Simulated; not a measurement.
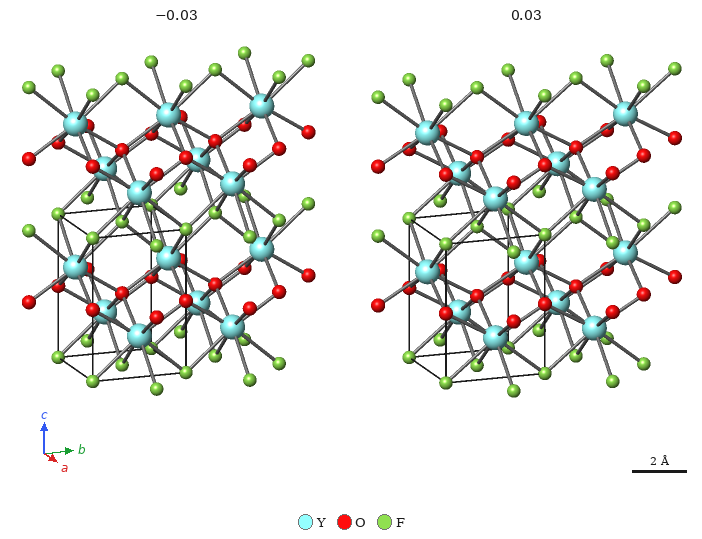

A crystal of YOF (set up in P4/nmm), under biaxial strain in the a–b plane (c and atoms relaxed), with energies (extrapolated to zero smearing) counted from the relaxed crystal, which is the row at zero. The picture shows the first and the last member. Style: ball-and-stick. Shown: the cell of the calculation, repeated 1 × 2 × 2 with one cell outlined, slightly off an axis.

Computed with an electronic-structure code: DFT PBEsol, scalar-relativistic, plane waves, PAW. (plane-wave cutoff 420 eV; k-point mesh 6 × 6 × 4; occupations gaussian; smearing width 0.02 eV; no spin polarisation; force threshold 0.008 eV/Å)

```tsv
strain	energy (meV/atom)	a (Å)	c (Å)	band gap (eV)
−0.03	24.61	3.697	5.512	5.07
−0.02	?	?	?	?
−0.01	2.61	3.773	5.450	5.09
0.0	0.00	3.811	5.421	5.03
0.01	2.54	3.849	5.395	4.95
0.02	10.12	3.887	5.369	4.87
0.03	22.33	3.925	5.345	4.78
```

**Fill in the missing row.**

A parabola through three neighbouring rows (−0.03, −0.01, 0.0) gives, with Lagrange weights, (0.3333)(24.61) + (1.0000)(2.61) + (−0.3333)(0.00) = 10.81 meV/atom. The calculation gives 10.73 meV/atom (a = 3.735 Å, c = 5.481 Å). The estimate is 0.08 meV/atom too high. For the gap a parabola through the rows −0.03, −0.01, 0.0 gives 5.10 eV, and the calculation 5.13 eV (semilocal gaps, lower than measured ones as a rule). From the first member to the last: F–Y 2.430 → 2.507 Å, O–Y 2.192 → 2.256 Å, Y–Y 3.521 → 3.558 Å.

The whole series:

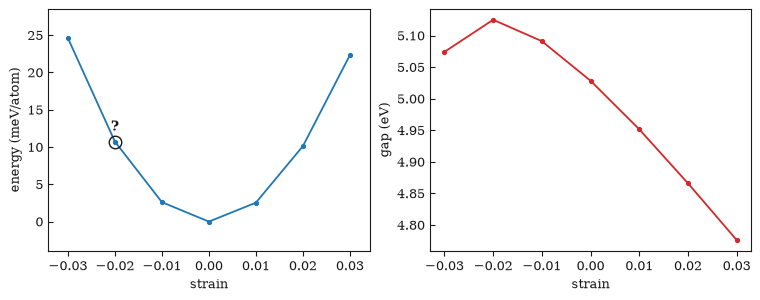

Wall time of the runs with 6 atoms in the input, where recorded: PBEsol single point, 5.8 s; PBEsol cell relaxation (6 runs), 22 to 28 s each. They ran on one thread of Intel Xeon at 2.7 GHz. Launch command: `dft run input.yaml --threads 1 --pin off --max-ram 2560MiB --backend cpu --events-out ev --progress --plain --runs-dir out`. This isn't a like-for-like benchmark. The hosts were shared, and the program was a development build.
